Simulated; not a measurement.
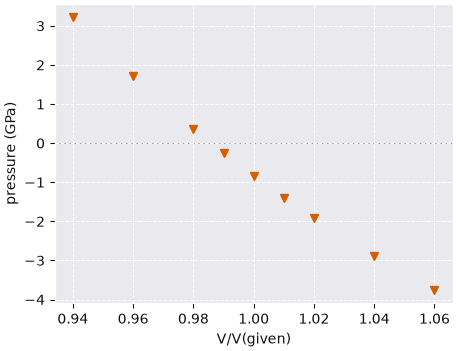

The picture above shows the pressure against V/V(given).

How it was computed, with an electronic-structure code: periodic Kohn-Sham DFT of a crystal at fixed atoms, scaled to the stated factor times the given cell; pressure positive in compression. Level: LDA.

For which of these solids was it computed?
A. Sb, R-3m (No. 166), 30.0 Å³/atom
B. CdSe, F-43m (No. 216), 28.9 Å³/atom
C. Re, Fm-3m (No. 225), 15.4 Å³/atom

Answer. A, Sb: pressure from −3.749 GPa to 3.219 GPa. The others give: CdSe, pressure from −5.365 GPa to −0.218 GPa; Re, pressure from −38.4 GPa to −10.8 GPa.

For CdSe, limits of the calculation: PAW files made with PBE; small gap, it may come from the mesh; the volumes run don't bracket the minimum of the energy, so any equilibrium value is extrapolated.

For Re, limits of the calculation: cell far from its zero-pressure volume; no spin-orbit coupling on heavy atoms; the volumes run don't bracket the minimum of the energy, so any equilibrium value is extrapolated.

For Sb, limits of the calculation: PAW files made with PBE; field gradient without spin-orbit coupling on heavy atoms; no gap: field gradients move with the k mesh; no spin-orbit coupling on heavy atoms; the atomic fractions, and in a volume scan the shape, are frozen while scaling, which makes layered, chain and framework solids too stiff.

Timing: 22 timed runs behind this needed 4.9 to 27 s of wall time each (median 10 s), on one thread of Arm Neoverse V1 or Arm Neoverse V2. Launch command: `dft run input.yaml --threads 1 --pin off --max-ram 3072MiB --backend cpu --events-out ev --progress --plain --runs-dir out`. The hosts were shared, and the program was a development build.
